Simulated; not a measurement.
Consider InCl.

Space group Cmcm. The cell comes from a database of computed structures, not from a measurement.

Input

```
crystal:
  lattice:
    - [2.1634359869, -6.1076366535, 0.0]
    - [2.1634359869, 6.1076366535, 0.0]
    - [0.0, 0.0, 4.43369647]
  atoms:
    - { symbol: In, position: [0.39030126, 0.60969874, 0.75] }
    - { symbol: In, position: [0.60969874, 0.39030126, 0.25] }
    - { symbol: Cl, position: [0.8404269, 0.1595731, 0.25] }
    - { symbol: Cl, position: [0.1595731, 0.8404269, 0.75] }
basis:
  ecutwfc: 420
  fft_grid_basis: typed
kpoints:
  mp_grid: { grid: [8, 8, 6] }
hamiltonian:
  xc: pbe
scf:
  occupations: { method: gaussian, width: 0.05 }
output:
  forces: true
  stress: true
  eigenvalues: true
  bader: true
  write_density: true
  volumetric_format: npy
  elf: true
```

Command:

```sh
dft run input.yaml --threads 1 --pin off --max-ram 2560MiB --backend cpu --events-out ev --progress --plain --runs-dir out
```

The picture shows the conventional cell (a = 4.33 Å, b = 12.22 Å, c = 4.43 Å, α = 90.00°, β = 90.00°, γ = 90.00°).

Level of theory: DFT PBE, scalar-relativistic, plane waves, PAW.

Question: What will a map of ρ − Σ ρ(atoms) show?

Answer: Cl–In (2.82 Å): Δρ is +0.02 e/Å³ at the midpoint. In–In (3.48 Å): Δρ is +0.012 e/Å³ at the midpoint. Over the whole cell, outside the masked cores, the largest gain, 0.06 e/Å³, lies 0.9 Å from a chlorine nucleus, and the largest loss, 0.03 e/Å³, lies 1.1 Å from an indium nucleus. The rearranged charge, half the integral of |Δρ|, is about 0.16 e an atom. Bader charges: In +0.72 and Cl −0.72 e.

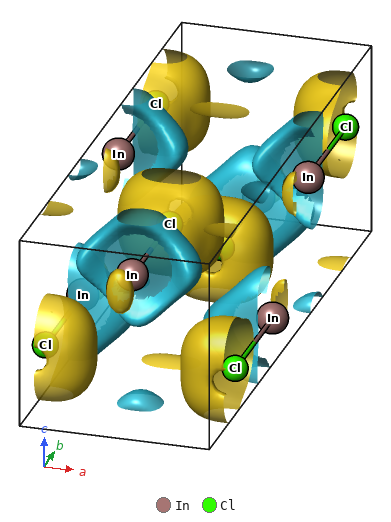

Computed deformation density: yellow surfaces at +0.02 and cyan ones at −0.02 e/Å³, in the conventional cell seen at an oblique angle (the regions close to the nuclei are left out).

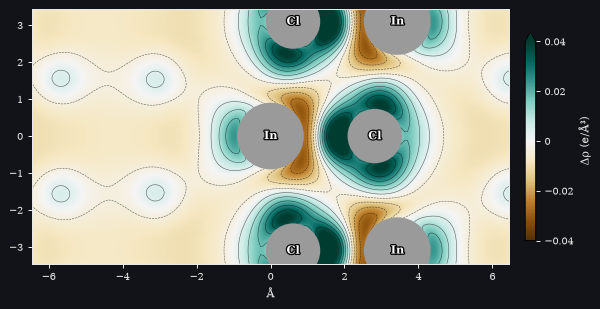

Computed deformation density: a map on the (101) plane of the conventional cell, with grey discs over the atomic cores.

Cores are masked to 0.9 Å (In) and 0.7 Å (Cl).

Core electrons are frozen (PAW), so the fields are smoothed inside the atomic spheres.

Timing: the run behind this (4 atoms in its input) took 33 s on one thread of Arm Neoverse V2, with a peak memory of 0.46 GiB. The host was shared, so the time is rough. The program was a development build.
